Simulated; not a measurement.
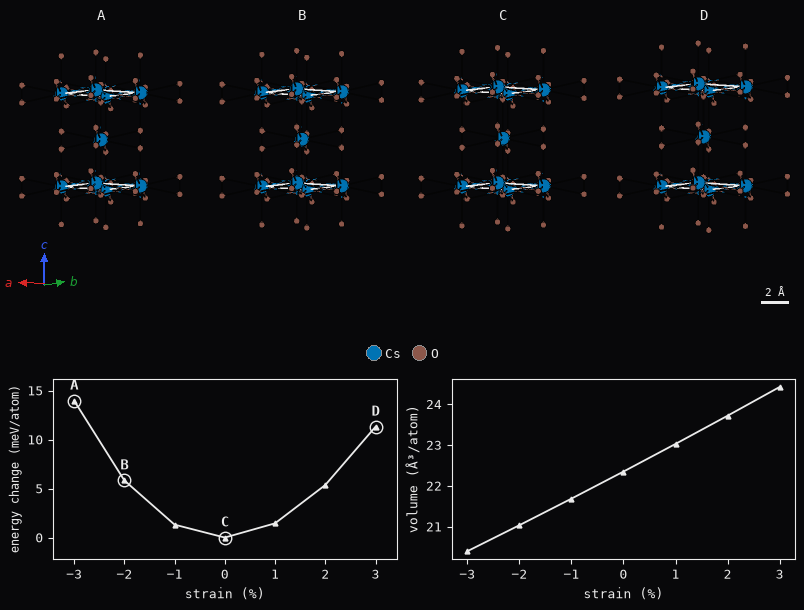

Members of a series of calculations on solid CsO₂ (set up in I4/mmm), marked on the first curve. The picture is a ball-and-stick view of the cell of the calculation, seen from a free direction.

The calculation used DFT PBEsol, scalar-relativistic, plane waves, PAW. Settings: plane-wave cutoff 420 eV; k-point mesh 8 × 8 × 6; occupations gaussian; smearing width 0.1 eV; collinear spin.

**Describe the series.**

Equal strain along all axes, cell held, atoms relaxed. A (strain −3.0 %): energy change 14.0 meV/atom, volume 20.40 Å³ per atom. B (strain −2.0 %): energy change 5.8 meV/atom, volume 21.04 Å³ per atom. C (strain 0.0 %): energy change 0.0 meV/atom, volume 22.35 Å³ per atom. D (strain 3.0 %): energy change 11.3 meV/atom, volume 24.42 Å³ per atom. The rest compares A with D. The drawn cell changes as follows: a = b 4.193 → 4.453 Å (+6.2 %), c 6.960 → 7.391 Å (+6.2 %); the volume changes by +19.7 %. Some distances before and after: Cs–O 2.819 → 3.030 Å, Cs–O 3.038 → 3.218 Å, O–O 1.323 → 1.330 Å.

Wall times with 6 atoms in the input, where recorded: PBEsol single point, 51 s; PBEsol relaxation (6 runs), 1.7 to 2 min each. They ran on one thread of Arm Neoverse V1. This isn't a like-for-like benchmark. The hosts were shared, so the times are rough. The program was a development build.
